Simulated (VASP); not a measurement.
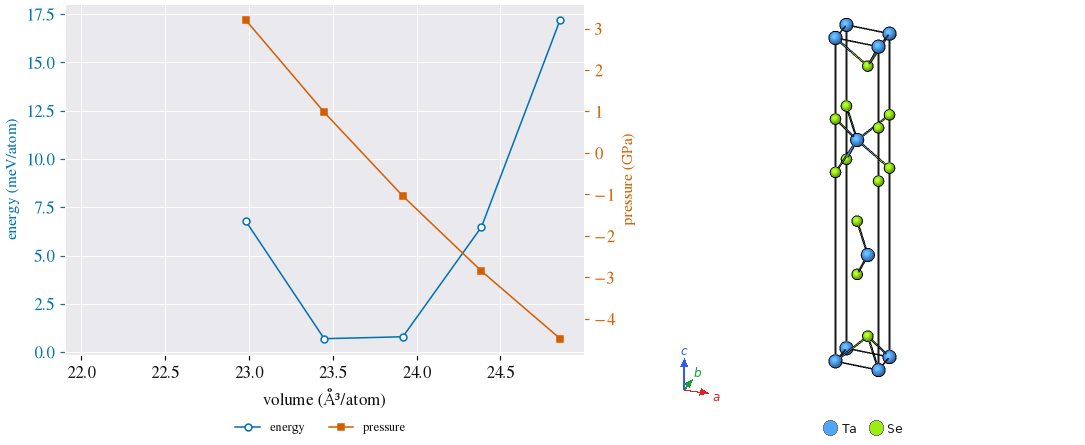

Plotted: energy and pressure against volume for TaSe₂, space group R3m (No. 160). The conventional cell is drawn beside the plot.

Cell as given: a = 7.031 Å, b = 7.031 Å, c = 7.031 Å, α = 28.59°, β = 28.59°, γ = 28.59°; 3 atoms.

Calculation (VASP 6.6.1): plane-wave DFT, no spin polarisation; energies at scaled volumes of the given cell, shape and fractions fixed, counted from the fit's minimum, third-order Birch-Murnaghan fit. Level: PBE.

| setting | value |
| --- | --- |
| k mesh | 9×9×9 |
| occupations | Fermi–Dirac |
| smearing width | 0.05 eV |
| potentials | VASP PAW PBE potentials, recommended |
| wave cutoff | 520 eV |

The points at volume 22.04 Å³/atom and 22.51 Å³/atom are left out of the plot. What values does the calculation give there?

```json
{"volume (Å³/atom)": "22.04", "energy (meV/atom)": "40.49", "pressure (GPa)": "8.45"}
{"volume (Å³/atom)": "22.51", "energy (meV/atom)": "19.81", "pressure (GPa)": "5.69"}
```

Caveats: the atomic fractions, and in a volume scan the shape, are frozen while scaling, which makes layered, chain and framework solids too stiff.

Wall-clock times with 3 atoms in the input: PBE single point, 5 min; PBE equation of state (7 runs), 3.6 to 35 min each. They ran on one MPI rank of Intel Xeon 6975P-C (Granite Rapids). Launch command: `mpirun -np 1 vasp_std > vasp.out`. Each time covers all that its run computed. The hosts were shared with other jobs, which can slow a run.
